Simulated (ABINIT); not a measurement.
Run report: PbI2, dielectric calculation (part 2 of 3)

PbI2 (P-3m1, 3 atoms in the cell); Kohn-Sham DFT of a periodic cell, PBE, PseudoDojo NC SR PBE v0.4.1 standard, no spin polarisation (ABINIT 10.8.3); cutoff 952.4 eV, 4×4×2 k-mesh, fixed occupations. The structure derives from an entry of the Crystallography Open Database.

Geometry of the input (Å; fractional positions):
```
4.5550  0.0000  0.0000
-2.2775  3.9447  0.0000
0.0000  0.0000  6.9770
Pb 0.0000  0.0000  0.0000
I  0.6667  0.3333  0.7350
I  0.3333  0.6667  0.2650
```

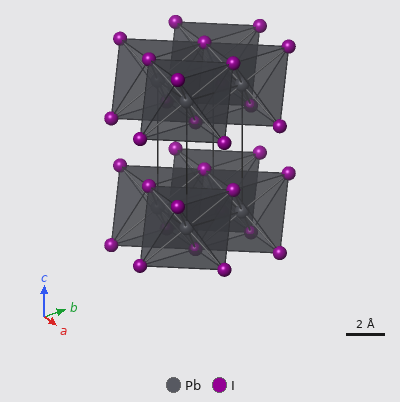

**Figure 1.** The structure as given in the input (polyhedral view of the cell of the calculation, seen slightly off an axis; polyhedra are completed across the faces of the cell).

**Log, continued**
```
================================================================================

--------------------------------------------------------------------------------
 Perturbation wavevector (in red.coord.)   0.000000  0.000000  0.000000
 Perturbation : derivative vs k along direction   1
 The set of symmetries contains only one element for this perturbation.
 symkpt : not enough symmetry to change the number of k points.

--------------------------------------------------------------------------------

--------------------------------------------------------------------------------

 Initialisation of the first-order wave-functions :
  ireadwf=   0

--- !BeginCycle
iteration_state: {dtset: 2, }
solver: {iscf: -3, nstep: 80, nline: 4, wfoptalg: 0, }
tolerances: {tolwfr: 1.00E-18, }
...

     iter   2DEtotal(Ha)        deltaE(Ha) residm    vres2
-ETOT  1  -35.220017403760     -3.522E+01 5.486E-02 0.000E+00
 ETOT  2  -35.253877997043     -3.386E-02 1.049E-03 0.000E+00
 ETOT  3  -35.254035544585     -1.575E-04 7.051E-06 0.000E+00
 ETOT  4  -35.254037196025     -1.651E-06 2.237E-07 0.000E+00
 ETOT  5  -35.254037219312     -2.329E-08 1.810E-09 0.000E+00
 ETOT  6  -35.254037219675     -3.630E-10 5.569E-11 0.000E+00
 ETOT  7  -35.254037219681     -5.898E-12 4.768E-13 0.000E+00
 ETOT  8  -35.254037219681     -1.137E-13 1.504E-14 0.000E+00
 ETOT  9  -35.254037219681      7.105E-14 1.516E-16 0.000E+00
 ETOT 10  -35.254037219681      1.421E-14 4.182E-18 0.000E+00
 ETOT 11  -35.254037219681      1.421E-14 9.695E-19 0.000E+00

 At SCF step   11   max residual=  9.69E-19 < tolwfr=  1.00E-18 =>converged.
================================================================================

 ----iterations are completed or convergence reached----

 Mean square residual over all n,k,spin=   52.483E-20; max=  96.948E-20
 dfpt_looppert : ek2=    3.9784325828E+01
          f-sum rule ratio=    1.0028132493E+00
 Expectation of eigenvalue derivatives (hartree) for nkpt=  16  k points:
  (in case of degenerate eigenvalues, averaged derivative)
 kpt#   1, nband= 14, wtk=  0.06250, kpt=  0.0000  0.0000  0.2500 (reduced coord)
  -0.00000   -0.00000    0.00000   -0.00000   -0.00000   -0.00000   -0.00000    0.00000
  -0.00000    0.00000    0.00000    0.00000    0.00000   -0.00000
 prteigrs : prtvol=0 or 1, do not print more k-points.

 2DEtotal=   -0.3525403722E+02 Ha. Also 2DEtotal=   -0.959311223515E+03 eV
    (  non-var. 2DEtotal :   -3.5254037218E+01 Ha)

--------------------------------------------------------------------------------
 Perturbation wavevector (in red.coord.)   0.000000  0.000000  0.000000
 Perturbation : derivative vs k along direction   2
 The set of symmetries contains only one element for this perturbation.
 symkpt : not enough symmetry to change the number of k points.

--------------------------------------------------------------------------------

--------------------------------------------------------------------------------

 Initialisation of the first-order wave-functions :
  ireadwf=   0

--- !BeginCycle
iteration_state: {dtset: 2, }
solver: {iscf: -3, nstep: 80, nline: 4, wfoptalg: 0, }
tolerances: {tolwfr: 1.00E-18, }
...

     iter   2DEtotal(Ha)        deltaE(Ha) residm    vres2
-ETOT  1  -35.220388758178     -3.522E+01 6.514E-02 0.000E+00
 ETOT  2  -35.253881703642     -3.349E-02 1.049E-03 0.000E+00
 ETOT  3  -35.254035606733     -1.539E-04 7.051E-06 0.000E+00
 ETOT  4  -35.254037197781     -1.591E-06 2.237E-07 0.000E+00
 ETOT  5  -35.254037219958     -2.218E-08 1.810E-09 0.000E+00
 ETOT  6  -35.254037220300     -3.425E-10 5.569E-11 0.000E+00
 ETOT  7  -35.254037220306     -5.492E-12 4.768E-13 0.000E+00
 ETOT  8  -35.254037220306     -1.705E-13 1.504E-14 0.000E+00
 ETOT  9  -35.254037220306      3.553E-14 1.516E-16 0.000E+00
 ETOT 10  -35.254037220306     -2.132E-14 4.182E-18 0.000E+00
 ETOT 11  -35.254037220306      1.421E-14 9.695E-19 0.000E+00

 At SCF step   11   max residual=  9.69E-19 < tolwfr=  1.00E-18 =>converged.
================================================================================

 ----iterations are completed or convergence reached----

 Mean square residual over all n,k,spin=   51.840E-20; max=  96.948E-20
 dfpt_looppert : ek2=    3.9784325828E+01
          f-sum rule ratio=    1.0028132493E+00
 Expectation of eigenvalue derivatives (hartree) for nkpt=  16  k points:
  (in case of degenerate eigenvalues, averaged derivative)
 kpt#   1, nband= 14, wtk=  0.06250, kpt=  0.0000  0.0000  0.2500 (reduced coord)
  -0.00000   -0.00000    0.00000   -0.00000   -0.00000   -0.00000    0.00000    0.00000
  -0.00000    0.00000    0.00000    0.00000    0.00000   -0.00000
 prteigrs : prtvol=0 or 1, do not print more k-points.

 2DEtotal=   -0.3525403722E+02 Ha. Also 2DEtotal=   -0.959311223532E+03 eV
    (  non-var. 2DEtotal :   -3.5254037219E+01 Ha)

--------------------------------------------------------------------------------
 Perturbation wavevector (in red.coord.)   0.000000  0.000000  0.000000
 Perturbation : derivative vs k along direction   3
 The set of symmetries contains only one element for this perturbation.
 symkpt : not enough symmetry to change the number of k points.

--------------------------------------------------------------------------------

--------------------------------------------------------------------------------

 Initialisation of the first-order wave-functions :
  ireadwf=   0

--- !BeginCycle
iteration_state: {dtset: 2, }
solver: {iscf: -3, nstep: 80, nline: 4, wfoptalg: 0, }
tolerances: {tolwfr: 1.00E-18, }
...

     iter   2DEtotal(Ha)        deltaE(Ha) residm    vres2
-ETOT  1  -11.228744578855     -1.123E+01 1.211E-02 0.000E+00
 ETOT  2  -11.237688783534     -8.944E-03 2.118E-04 0.000E+00
 ETOT  3  -11.237728117453     -3.933E-05 1.089E-06 0.000E+00
 ETOT  4  -11.237728501430     -3.840E-07 3.631E-08 0.000E+00
 ETOT  5  -11.237728506458     -5.028E-09 2.617E-10 0.000E+00
 ETOT  6  -11.237728506531     -7.294E-11 9.553E-12 0.000E+00
 ETOT  7  -11.237728506532     -1.114E-12 7.206E-14 0.000E+00
 ETOT  8  -11.237728506532      3.375E-14 2.661E-15 0.000E+00
 ETOT  9  -11.237728506532     -3.553E-15 2.041E-17 0.000E+00
 ETOT 10  -11.237728506532     -5.329E-15 9.573E-19 0.000E+00

 At SCF step   10   max residual=  9.57E-19 < tolwfr=  1.00E-18 =>converged.
================================================================================

 ----iterations are completed or convergence reached----

 Mean square residual over all n,k,spin=   46.618E-20; max=  95.728E-20
 dfpt_looppert : ek2=    1.2717817339E+01
          f-sum rule ratio=    9.9807286508E-01
 Expectation of eigenvalue derivatives (hartree) for nkpt=  16  k points:
  (in case of degenerate eigenvalues, averaged derivative)
 kpt#   1, nband= 14, wtk=  0.06250, kpt=  0.0000  0.0000  0.2500 (reduced coord)
   0.00000    0.00000    0.00001   -0.00000   -0.00000    0.01806   -0.02520    0.02261
  -0.07476   -0.01278   -0.01278    0.01783    0.01783    0.07010
 prteigrs : prtvol=0 or 1, do not print more k-points.

 2DEtotal=   -0.1123772851E+02 Ha. Also 2DEtotal=   -0.305794170919E+03 eV
    (  non-var. 2DEtotal :   -1.1237728505E+01 Ha)
================================================================================

 ---- first-order wavefunction calculations are completed ----

 Total localisation tensor (bohr^2) in cartesian coordinates
  WARNING : still subject to testing - especially symmetries.
      direction              matrix element
   alpha     beta       real part   imaginary part
     1        1       2.8383557567    0.0000000000
     1        2      -0.9832352761    0.0000000000
     1        3       0.0000000000    0.0000000000
     2        1      -0.9832352761    0.0000000000
     2        2       1.7030134540   -0.0000000000
     2        3       0.0000000000    0.0000000000
     3        1       0.0000000000    0.0000000000
     3        2       0.0000000000    0.0000000000
     3        3       1.6373600520   -0.0000000000

 respfn : d/dk was computed, but no 2DTE, so no DDB output.

================================================================================
== DATASET  3 ==================================================================

--- !DatasetInfo
iteration_state: {dtset: 3, }
dimensions: {natom: 3, nkpt: 16, mband: 14, nsppol: 1, nspinor: 1, nspden: 1, mpw: 8405, }
cutoff_energies: {ecut:  35.0, pawecutdg:  -1.0, }
electrons: {nelect:   2.80000000E+01, charge:   0.00000000E+00, occopt:   1.00000000E+00, tsmear:   1.00000000E-02, }
meta: {optdriver: 1, rfelfd: 3, }
...

 mkfilename : getwfk/=0, take file _WFK from output of DATASET   1.

 mkfilename : getddk/=0, take file _1WF from output of DATASET   2.

 Exchange-correlation functional for the present dataset will be:
  GGA: Perdew-Burke-Ernzerhof functional - ixc=11
  J.P.Perdew, K.Burke, M.Ernzerhof, PRL 77, 3865 (1996)

 Real(R)+Recip(G) space primitive vectors, cartesian coordinates (Bohr,Bohr^-1):
 R(1)=  8.6077025  0.0000000  0.0000000  G(1)=  0.1161750  0.0670737  0.0000000
 R(2)= -4.3038513  7.4544890  0.0000000  G(2)=  0.0000000  0.1341474  0.0000000
 R(3)=  0.0000000  0.0000000 13.1846192  G(3)=  0.0000000  0.0000000  0.0758460
 Unit cell volume ucvol=  8.4600459E+02 bohr^3
 Angles (23,13,12)=  9.00000000E+01  9.00000000E+01  1.20000000E+02 degrees
 setup1 : take into account q-point for computing boxcut.

 getcut: wavevector=  0.0000  0.0000  0.0000  ngfft=  48  48  72
         ecut(hartree)=     35.000   => boxcut(ratio)=   2.05053
--------------------------------------------------------------------------------

 ==>  initialize data related to q vector <==

 The list of irreducible perturbations for this q vector is:
    1)    idir= 1    ipert=   5
    2)    idir= 3    ipert=   5

================================================================================

 The perturbation idir=   2  ipert=   5 is
 symmetric of a previously calculated perturbation.
 So, its SCF calculation is not needed.

--------------------------------------------------------------------------------
 Perturbation wavevector (in red.coord.)   0.000000  0.000000  0.000000
 Perturbation : homogeneous electric field along direction   1
 The set of symmetries contains only one element for this perturbation.
 symkpt : not enough symmetry to change the number of k points.

--------------------------------------------------------------------------------

--------------------------------------------------------------------------------

 Initialisation of the first-order wave-functions :
  ireadwf=   0

--- !BeginCycle
iteration_state: {dtset: 3, }
solver: {iscf: 7, nstep: 80, nline: 4, wfoptalg: 0, }
tolerances: {tolvrs: 1.00E-09, }
...

     iter   2DEtotal(Ha)        deltaE(Ha) residm    vres2
-ETOT  1  -245.24877181179     -2.452E+02 1.261E+00 1.199E+05
 ETOT  2  -271.16411441878     -2.592E+01 8.225E-02 2.074E+04
 ETOT  3  -279.29116544849     -8.127E+00 8.578E-03 2.937E+03
 ETOT  4  -280.33277431588     -1.042E+00 1.054E-03 1.573E+01
 ETOT  5  -280.33580545656     -3.031E-03 3.455E-06 9.740E-01
 ETOT  6  -280.33592580415     -1.203E-04 4.318E-07 1.514E-02
 ETOT  7  -280.33592811763     -2.313E-06 1.627E-08 4.224E-04
 ETOT  8  -280.33592816130     -4.367E-08 1.302E-10 5.283E-05
 ETOT  9  -280.33592816814     -6.836E-09 2.921E-11 1.895E-05
 ETOT 10  -280.33592817172     -3.583E-09 5.766E-12 1.748E-06
 ETOT 11  -280.33592817188     -1.564E-10 2.411E-13 3.615E-08
 ETOT 12  -280.33592817188     -3.297E-12 9.002E-15 2.027E-09
 ETOT 13  -280.33592817188      5.684E-13 1.209E-15 2.628E-10

 At SCF step   13       vres2   =  2.63E-10 < tolvrs=  1.00E-09 =>converged.
-open ddk wf file :runo_DS2_1WF10
-open ddk wf file :runo_DS2_1WF11
-open ddk wf file :runo_DS2_1WF12
================================================================================

 ----iterations are completed or convergence reached----

 Mean square residual over all n,k,spin=   12.904E-17; max=  12.092E-16

 2DEtotal=   -0.2803359282E+03 Ha. Also 2DEtotal=   -0.762832922011E+04 eV
    (  non-var. 2DEtotal :   -2.8033592791E+02 Ha)

--------------------------------------------------------------------------------
 Perturbation wavevector (in red.coord.)   0.000000  0.000000  0.000000
 Perturbation : homogeneous electric field along direction   3
 The set of symmetries contains only one element for this perturbation.
 symkpt : not enough symmetry to change the number of k points.

--------------------------------------------------------------------------------

--------------------------------------------------------------------------------

 Initialisation of the first-order wave-functions :
  ireadwf=   0

--- !BeginCycle
iteration_state: {dtset: 3, }
solver: {iscf: 7, nstep: 80, nline: 4, wfoptalg: 0, }
tolerances: {tolvrs: 1.00E-09, }
...

     iter   2DEtotal(Ha)        deltaE(Ha) residm    vres2
-ETOT  1   6.7866952267613      6.787E+00 3.791E-01 7.611E+05
 ETOT  2  -43.885260589321     -5.067E+01 1.322E-01 1.123E+05
 ETOT  3  -58.704843802153     -1.482E+01 2.273E-02 1.082E+04
 ETOT  4  -59.926904693117     -1.222E+00 1.150E-03 5.450E+02
 ETOT  5  -59.966916704846     -4.001E-02 6.202E-05 4.230E+01
 ETOT  6  -59.970074444992     -3.158E-03 6.091E-06 5.245E-01
 ETOT  7  -59.970126563268     -5.212E-05 1.785E-07 2.247E-02
 ETOT  8  -59.970128726476     -2.163E-06 3.115E-09 5.534E-04
 ETOT  9  -59.970128801440     -7.496E-08 2.184E-10 3.552E-05
 ETOT 10  -59.970128805189     -3.749E-09 8.406E-12 8.542E-07
 ETOT 11  -59.970128805265     -7.542E-11 3.754E-13 1.267E-07
 ETOT 12  -59.970128805274     -9.386E-12 7.245E-14 7.733E-09
 ETOT 13  -59.970128805275     -2.345E-13 1.543E-15 1.056E-10

 At SCF step   13       vres2   =  1.06E-10 < tolvrs=  1.00E-09 =>converged.
-open ddk wf file :runo_DS2_1WF10
-open ddk wf file :runo_DS2_1WF11
-open ddk wf file :runo_DS2_1WF12
================================================================================

 ----iterations are completed or convergence reached----

 Mean square residual over all n,k,spin=   11.801E-17; max=  15.425E-16

 2DEtotal=   -0.5997012881E+02 Ha. Also 2DEtotal=   -0.163187033814E+04 eV
    (  non-var. 2DEtotal :   -5.9970128694E+01 Ha)
================================================================================

 ---- first-order wavefunction calculations are completed ----

 ==> Compute Derivative Database <==
 The violation of the charge neutrality conditions
 by the effective charges is as follows :
    atom        electric field
 displacement     direction
       1               1       -0.078769        0.000000
       1               2        0.000000        0.000000
       1               3        0.000000        0.000000
       2               1       -0.000000        0.000000
       2               2       -0.078769        0.000000
       2               3        0.000000        0.000000
       3               1        0.000000        0.000000
       3               2        0.000000        0.000000
       3               3        0.053960        0.000000

 Effective charge tensors after
 imposition of the charge neutrality (if requested by user),
 and eventual restriction to some part :
   atom    displacement
         1         1    4.109293E+00    0.000000E+00    0.000000E+00
         1         2    4.237170E-16    4.109293E+00    0.000000E+00
         1         3    0.000000E+00    0.000000E+00    1.797001E+00
         2         1   -2.054647E+00    0.000000E+00    0.000000E+00
         2         2   -6.559477E-16   -2.054647E+00    0.000000E+00
         2         3    0.000000E+00    0.000000E+00   -8.985005E-01
         3         1   -2.054647E+00    0.000000E+00    0.000000E+00
         3         2    2.322307E-16   -2.054647E+00    0.000000E+00
         3         3    0.000000E+00    0.000000E+00   -8.985005E-01
 Now, the imaginary part of the dynamical matrix is zeroed

  Dielectric tensor, in cartesian coordinates,
     j1       j2             matrix element
  dir pert dir pert     real part    imaginary part

   1    5   1    5         6.8612727145        -0.0000000000

   2    5   2    5         6.8612727144        -0.0000000000

   3    5   3    5         4.9223610667        -0.0000000000

  Effective charges, in cartesian coordinates,
  (from electric field response)
   if specified in the inputs, charge neutrality has been imposed
     j1       j2             matrix element
  dir pert dir pert     real part    imaginary part

   1    1   1    5         4.1092934089         0.0000000000
   1    2   1    5        -2.0546467033         0.0000000000
   1    3   1    5        -2.0546467033         0.0000000000

   2    1   2    5         4.1092934089         0.0000000000
   2    2   2    5        -2.0546467033         0.0000000000
   2    3   2    5        -2.0546467033         0.0000000000

   3    1   3    5         1.7970010483         0.0000000000
   3    2   3    5        -0.8985005250         0.0000000000
   3    3   3    5        -0.8985005250         0.0000000000

== END DATASET(S) ==============================================================
================================================================================

 -outvars: echo values of variables after computation  --------
            acell      1.8897261259E+00  1.8897261259E+00  1.8897261259E+00 Bohr
           etotal1    -9.6328934886E+01
           etotal2    -1.1237728507E+01
           etotal3    -5.9970128805E+01
            fcart1    -2.0854540625E-29 -1.5652487037E-28 -2.8912057933E-19
                       1.6683632500E-28  3.1304974073E-28 -3.6809557435E-03
                      -1.4598178437E-28 -1.5652487037E-28  3.6809557435E-03
            fcart3     0.0000000000E+00  0.0000000000E+00  0.0000000000E+00
                       0.0000000000E+00  0.0000000000E+00  0.0000000000E+00
                       0.0000000000E+00  0.0000000000E+00  0.0000000000E+00
            rprim      4.5550000000E+00  0.0000000000E+00  0.0000000000E+00
                      -2.2775000000E+00  3.9447457142E+00  0.0000000000E+00
                       0.0000000000E+00  0.0000000000E+00  6.9770000000E+00
           strten1    -6.1904547910E-05 -6.1904547848E-05 -6.3786046807E-05
                       0.0000000000E+00  0.0000000000E+00  0.0000000000E+00
           strten3     0.0000000000E+00  0.0000000000E+00  0.0000000000E+00
                       0.0000000000E+00  0.0000000000E+00  0.0000000000E+00
           xangst      0.0000000000E+00  0.0000000000E+00  0.0000000000E+00
                       2.2775000000E+00  1.3149152381E+00  5.1280950000E+00
                       7.2383494915E-17  2.6298304761E+00  1.8489050000E+00
             xred      0.0000000000E+00  0.0000000000E+00  0.0000000000E+00
                       6.6666666667E-01  3.3333333333E-01  7.3500000000E-01
                       3.3333333333E-01  6.6666666667E-01  2.6500000000E-01
 Calculation completed.
```

**File anaddb.abo**
```
.Version 10.8.3 of ANADDB
================================================================================

 -outvars_anaddb: echo values of input variables ----------------------

 Flags :
     dieflag         2
 Miscellaneous information :
         asr         1

================================================================================

 read the DDB information and perform some checks

  ==== Info on the Cryst% object ====
 Real(R)+Recip(G) space primitive vectors, cartesian coordinates (Bohr,Bohr^-1):
 R(1)=  8.6077025  0.0000000  0.0000000  G(1)=  0.1161750  0.0670737  0.0000000
 R(2)= -4.3038513  7.4544890  0.0000000  G(2)=  0.0000000  0.1341474  0.0000000
 R(3)=  0.0000000  0.0000000 13.1846192  G(3)=  0.0000000  0.0000000  0.0758460
 Unit cell volume ucvol=  8.4600459E+02 bohr^3
 Angles (23,13,12)=  9.00000000E+01  9.00000000E+01  1.20000000E+02 degrees
 Time-reversal symmetry is present
 Reduced atomic positions [iatom, xred, symbol]:
    1)    0.0000000  0.0000000  0.0000000  Pb
    2)    0.6666667  0.3333333  0.7350000   I
    3)    0.3333333  0.6666667  0.2650000   I

 DDB file with 3 blocks has been read.

================================================================================

 Dielectric Tensor and Effective Charges

 anaddb : Zero the imaginary part of the Dynamical Matrix at Gamma,
   and impose the ASR on the effective charges
```

The ABINIT run behind this (3 atoms in its input) needed 6 min on one thread of Arm Neoverse V1. The host was shared with other jobs, which can slow a run.
